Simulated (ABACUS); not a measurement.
## Run report: KCl, geometry relaxation (part 1 of 2)

- system: KCl (Fm-3m, 2 atoms in the cell)
- method: Kohn-Sham DFT of a periodic cell, PBE, SG15 ONCV 1.2 PBE, no spin polarisation (ABACUS 3.10.1)

The structure derives from an entry of the Crystallography Open Database.

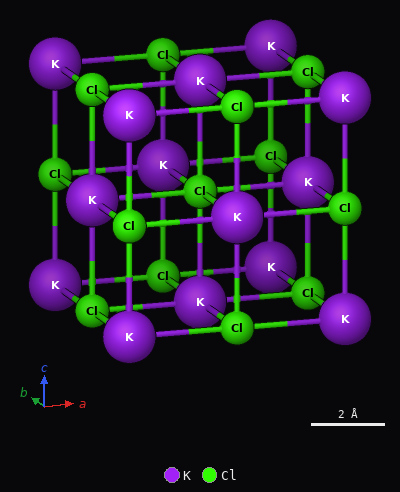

*The structure as given in the input (ball-and-stick view of the cell 4 times as large as that of the calculation, set on its symmetry axes, seen slightly off an axis).*

## Results in brief

- outcome: converged
- space group (tolerance 0.01 Å): Fm-3m (225)
- electrons treated: 16
- free energy: −1187.8700 eV
- Fermi energy: 1.625 eV
- gap on the k-point mesh: 5.05 eV
- pressure: −0.02 GPa
- final volume: 65.00 Å³
- largest force (length of the vector) at the end: under 0.001 eV/Å
- final cell: a = 4.513 Å, b = 4.513 Å, c = 4.513 Å, α = 60.00°, β = 60.00°, γ = 60.00°
- hardware: 4 threads of Intel Xeon @ 2.50GHz (Skylake/Cascade Lake), 16 GiB of memory available, shared host

## Input
```
INPUT_PARAMETERS
suffix              KCl
calculation         cell-relax
basis_type          pw
pseudo_dir          ./
symmetry            1
dft_functional      pbe
ecutwfc             74
pseudo_rcut         10
nspin               1
nbands              12
ks_solver           dav
smearing_method     fd
smearing_sigma      0.00367493
scf_thr             1e-08
scf_nmax            100
mixing_type         broyden
mixing_beta         0.7
cal_force           1
cal_stress          1
relax_nmax          60
force_thr_ev        0.005
relax_method        cg
out_stru            1
stress_thr          1
kpar                4
```

## File STRU
```
ATOMIC_SPECIES
K 39.0983 K_ONCV_PBE-1.2.upf
Cl 35.4500 Cl_ONCV_PBE-1.2.upf

LATTICE_CONSTANT
1.8897261246

LATTICE_VECTORS
0.0000000000 3.1464700000 3.1464700000
3.1464700000 0.0000000000 3.1464700000
3.1464700000 3.1464700000 0.0000000000

ATOMIC_POSITIONS
Direct

K
0.0
1
0.0000000000 0.0000000000 0.0000000000 1 1 1

Cl
0.0
1
0.5000000000 0.5000000000 0.5000000000 1 1 1
```

## File KPT
```
K_POINTS
0
Gamma
6 6 6 0 0 0
```

Launched with:
```bash
OMP_NUM_THREADS=1 mpirun -np 4 abacus > log
```

## Log
```
ABACUS v3.10.1

               Atomic-orbital Based Ab-initio Computation at UStc

 ------------------------------------------------------------------------------------

 READING GENERAL INFORMATION
                           global_out_dir = OUT.KCl/
                           global_in_card = INPUT
                               pseudo_dir = ./
                              orbital_dir =
                                    DSIZE = 4
                                    GSIZE = 1

 READING UNITCELL INFORMATION
                                    ntype = 2
                  lattice constant (Bohr) = 1.88973
              lattice constant (Angstrom) = 1

 READING ATOM TYPE 1
                               atom label = K
                      L=0, number of zeta = 1
                      L=1, number of zeta = 1
                      L=2, number of zeta = 1
             number of atom for this type = 1

 READING ATOM TYPE 2
                               atom label = Cl
                      L=0, number of zeta = 1
                      L=1, number of zeta = 1
                      L=2, number of zeta = 1
             number of atom for this type = 1

                        TOTAL ATOM NUMBER = 2
DIRECT COORDINATES
    atom                   x                   y                   z     mag                  vx                  vy                  vz
taud_K1            0.0000000000        0.0000000000        0.0000000000  0.0000        0.0000000000        0.0000000000        0.0000000000
taud_Cl1            0.5000000000        0.5000000000        0.5000000000  0.0000        0.0000000000        0.0000000000        0.0000000000

                          Volume (Bohr^3) = 420.434
                             Volume (A^3) = 62.3018

 Lattice vectors: (Cartesian coordinate: in unit of a_0)
                   +0            +3.14647            +3.14647
             +3.14647                  +0            +3.14647
             +3.14647            +3.14647                  +0
 Reciprocal vectors: (Cartesian coordinate: in unit of 2 pi/a_0)
            -0.158908           +0.158908           +0.158908
            +0.158908           -0.158908           +0.158908
            +0.158908           +0.158908           -0.158908
 The esolver type has been set to : ksdft_pw

                PAO radial cut off (Bohr) = 10

 Read in pseudopotential file is K_ONCV_PBE-1.2.upf
                     pseudopotential type = NC
          exchange-correlation functional = PBE
                 nonlocal core correction = 0
                        valence electrons = 9
                                     lmax = 2
                           number of zeta = 0
                     number of projectors = 6
                           L of projector = 0
                           L of projector = 0
                           L of projector = 1
                           L of projector = 1
                           L of projector = 2
                           L of projector = 2
                PAO radial cut off (Bohr) = 10

 Read in pseudopotential file is Cl_ONCV_PBE-1.2.upf
                     pseudopotential type = NC
          exchange-correlation functional = PBE
                 nonlocal core correction = 0
                        valence electrons = 7
                                     lmax = 1
                           number of zeta = 0
                     number of projectors = 4
                           L of projector = 0
                           L of projector = 0
                           L of projector = 1
                           L of projector = 1
     initial pseudo atomic orbital number = 0

 SETUP THE ELECTRONS NUMBER
             electron number of element K = 9
       total electron number of element K = 9
            electron number of element Cl = 7
      total electron number of element Cl = 7
            AUTOSET number of electrons:  = 16
                           occupied bands = 8
                                   NBANDS = 12
                                   NLOCAL = 18

%%%%%%%%%%%%%%%%%%%%%%%%%%%%%%%%%%%%%%%%%%%%%%%%%%%%%%%%%%%%%%%%%%%%%%%%%%%%%%%%%%%%%%%%%%%%%%%%%%%%%%%%%%
 Warning: the number of valence electrons in pseudopotential > 1 for K: [Ar] 4s1
 Pseudopotentials with additional electrons can yield (more) accurate outcomes, but may be less efficient.
 If you're confident that your chosen pseudopotential is appropriate, you can safely ignore this warning.
%%%%%%%%%%%%%%%%%%%%%%%%%%%%%%%%%%%%%%%%%%%%%%%%%%%%%%%%%%%%%%%%%%%%%%%%%%%%%%%%%%%%%%%%%%%%%%%%%%%%%%%%%%

 SETUP THE PLANE WAVE BASIS
 energy cutoff for charge/potential (unit:Ry) = 296
            fft grid for charge/potential = [ 48, 48, 48 ]
                        fft grid division = [ 1, 1, 1 ]
        big fft grid for charge/potential = [ 48, 48, 48 ]
                                     nbxx = 110592
                                     nrxx = 110592

 SETUP PLANE WAVES FOR CHARGE/POTENTIAL
                    number of plane waves = 36085
                         number of sticks = 1429

 PARALLEL PW FOR CHARGE/POTENTIAL
     PROC   COLUMNS(POT)             PW
        1           1429          36085
 --------------- sum -------------------
        1           1429          36085
                            number of |g| = 356
                                  max |g| = 26.7669
                                  min |g| = 0

----------- Double Check Mixing Parameters Begin ------------
mixing_type: broyden
mixing_beta: 0.7
mixing_gg0: 1
mixing_gg0_min: 0.1
mixing_ndim: 8
----------- Double Check Mixing Parameters End ------------

 LATTICE VECTORS: (CARTESIAN COORDINATE: IN UNIT OF A0)
                   +0            +3.14647            +3.14647
             +3.14647                  +0            +3.14647
             +3.14647            +3.14647                  +0
                       right hand lattice = 1
                                   NORM_A = 4.44978
                                   NORM_B = 4.44978
                                   NORM_C = 4.44978
                           ALPHA (DEGREE) = 60
                           BETA  (DEGREE) = 60
                           GAMMA (DEGREE) = 60

 The lattice vectors have been changed (STRU_SIMPLE.cif)

(for optimal symmetric configuration:)
                             BRAVAIS TYPE = 3
                     BRAVAIS LATTICE NAME = 03. Cubic F (face-centered)
                                    ibrav = 3
                                    IBRAV = 3
                                  BRAVAIS = FACE CENTERED CUBIC
                       LATTICE CONSTANT A = 6.29294
Original cell was already a primitive cell.
                        ROTATION MATRICES = 48
              PURE POINT GROUP OPERATIONS = 48
                   SPACE GROUP OPERATIONS = 48
                              POINT GROUP = O_h
               POINT GROUP IN SPACE GROUP = O_h

 SETUP K-POINTS
                                    nspin = 1
                   Input type of k points = Monkhorst-Pack(Gamma)
                                   nkstot = 216
                       right hand lattice = 1
(for reciprocal lattice: )
                             BRAVAIS TYPE = 2
                     BRAVAIS LATTICE NAME = 02. Cubic I (body-centered)
                                    ibrav = 2
                       right hand lattice = 1
(for k-lattice: )
                             BRAVAIS TYPE = 2
                     BRAVAIS LATTICE NAME = 02. Cubic I (body-centered)
                                    ibrav = 2
                       right hand lattice = 1
                        ROTATION MATRICES = 48
                               nkstot_ibz = 16
K-POINTS REDUCTION ACCORDING TO SYMMETRY
     IBZ    DIRECT_X    DIRECT_Y    DIRECT_Z  WEIGHT  ibz2bz
       1  0.00000000  0.00000000  0.00000000  0.0046       0
       2  0.16666667  0.16666667  0.16666667  0.0370       1
       3  0.33333333  0.33333333  0.33333333  0.0370       2
       4  0.50000000  0.50000000  0.50000000  0.0185       3
       5  0.16666667  0.16666667  0.00000000  0.0278       7
       6  0.33333333  0.33333333  0.16666667  0.1111       8
       7  0.50000000  0.50000000  0.33333333  0.1111       9
       8  0.50000000  0.33333333  0.33333333  0.1111      10
       9  0.33333333  0.16666667  0.16666667  0.0556      11
      10  0.33333333  0.33333333  0.00000000  0.0278      14
      11  0.50000000  0.50000000  0.16666667  0.1111      15
      12 -0.33333333  0.33333333  0.33333333  0.0556      16
      13  0.50000000  0.50000000  0.00000000  0.0139      21
      14  0.50000000  0.33333333  0.16666667  0.1111      51
      15  0.50000000  0.33333333 -0.33333333  0.1111      52
      16  0.50000000  0.33333333 -0.16666667  0.0556      58

                               nkstot now = 16
[... K-POINTS DIRECT COORDINATES: 16 rows ...]

           k-point number in this process = 4
       minimum distributed K point number = 4
[... stars of the k points ...]

[... K-POINTS CARTESIAN COORDINATES: 4 rows ...]

[... K-POINTS DIRECT COORDINATES: 4 rows ...]

 SETUP PLANE WAVES FOR WAVE FUNCTIONS
     energy cutoff for wavefunc (unit:Ry) = 74
              fft grid for wave functions = [ 48, 48, 48 ]
                    number of plane waves = 5209
                         number of sticks = 397

 PARALLEL PW FOR WAVE FUNCTIONS
     PROC   COLUMNS(POT)             PW
        1            397           5209
 --------------- sum -------------------
        1            397           5209

 SETUP NONLOCAL PSEUDOPOTENTIALS IN PLANE WAVE BASIS
 K non-local projectors:
 projector 1 L=0
 projector 2 L=0
 projector 3 L=1
 projector 4 L=1
 projector 5 L=2
 projector 6 L=2
 Cl non-local projectors:
 projector 1 L=0
 projector 2 L=0
 projector 3 L=1
 projector 4 L=1
      TOTAL NUMBER OF NONLOCAL PROJECTORS = 26

 Init Non-Local PseudoPotential table :
 Init Non-Local-Pseudopotential done.

                                     npwx = 4573

 -------------------------------------------
 STEP OF RELAXATION : 1
 -------------------------------------------
                                 init_chg = atomic

 PW ALGORITHM --------------- ION=   1  ELEC=   1--------------------------------

 Density error is 0.168457280552
                          Error Threshold = 0.01
----------------------------------------------------------
     Energy           Rydberg                 eV
----------------------------------------------------------
 E_KohnSham     -87.2521381421       -1187.1262414161
 E_Harris       -87.8106974854       -1194.7258311551
 E_Fermi        0.2260844583         3.0760368622
----------------------------------------------------------

 PW ALGORITHM --------------- ION=   1  ELEC=   2--------------------------------

 Density error is 0.0130111850349
                          Error Threshold = 0.00105285800345
----------------------------------------------------------
     Energy           Rydberg                 eV
----------------------------------------------------------
 E_KohnSham     -87.3041965285       -1187.8345320988
 E_Harris       -87.5080911617       -1190.6086609020
 E_Fermi        0.1523155744         2.0723597065
----------------------------------------------------------

 PW ALGORITHM --------------- ION=   1  ELEC=   3--------------------------------

 Density error is 0.0011464947946
                          Error Threshold = 8.13199064679e-05
----------------------------------------------------------
     Energy           Rydberg                 eV
----------------------------------------------------------
 E_KohnSham     -87.3061820274       -1187.8615461972
 E_Harris       -87.3175171638       -1188.0157686398
 E_Fermi        0.1523288701         2.0725406036
----------------------------------------------------------

 PW ALGORITHM --------------- ION=   1  ELEC=   4--------------------------------

 Density error is 4.11341357117e-05
                          Error Threshold = 7.16559246627e-06
----------------------------------------------------------
     Energy           Rydberg                 eV
----------------------------------------------------------
 E_KohnSham     -87.3063602630       -1187.8639712180
 E_Harris       -87.3202221206       -1188.0525714663
 E_Fermi        0.1532537969         2.0851248781
----------------------------------------------------------

 PW ALGORITHM --------------- ION=   1  ELEC=   5--------------------------------

 Density error is 1.09495304333e-06
                          Error Threshold = 2.57088348198e-07
----------------------------------------------------------
     Energy           Rydberg                 eV
----------------------------------------------------------
 E_KohnSham     -87.3063754817       -1187.8641782789
 E_Harris       -87.3057149399       -1187.8551911460
 E_Fermi        0.1536191233         2.0900953980
----------------------------------------------------------

 PW ALGORITHM --------------- ION=   1  ELEC=   6--------------------------------

 Density error is 1.82857134765e-08
                          Error Threshold = 6.84345652082e-09
----------------------------------------------------------
     Energy           Rydberg                 eV
----------------------------------------------------------
 E_KohnSham     -87.3063761367       -1187.8641871906
 E_Harris       -87.3058203162       -1187.8566248646
 E_Fermi        0.1539037958         2.0939685666
----------------------------------------------------------

 PW ALGORITHM --------------- ION=   1  ELEC=   7--------------------------------

 Density error is 4.49597337542e-09
                          Error Threshold = 1.14285709228e-10
----------------------------------------------------------
     Energy           Rydberg                 eV
----------------------------------------------------------
 E_KohnSham     -87.3063761547       -1187.8641874351
 E_KS(sigma->0) -87.3063761547       -1187.8641874351
 E_Harris       -87.3063793400       -1187.8642307740
 E_band         -9.6723445555        -131.5989989739
 E_one_elec     -31.3664195679       -426.7620319828
 E_Hartree      20.3086958545        276.3139825701
 E_xc           -14.5817723960       -198.3951915250
 E_Ewald        -61.6668800452       -839.0209464975
 E_entropy(-TS) -0.0000000000        -0.0000000000
 E_descf        0.0000000000         0.0000000000
 E_exx          0.0000000000         0.0000000000
 E_Fermi        0.1539715765         2.0948907705
----------------------------------------------------------

 charge density convergence is achieved
 final etot is -1187.8641874 eV
 EFERMI = 2.0948907705 eV

 STATE ENERGY(eV) AND OCCUPATIONS    NSPIN == 1
[... levels at 4 further k points ...]

------------------------------------------------------------------------------------------
 TOTAL-FORCE (eV/Angstrom)
```
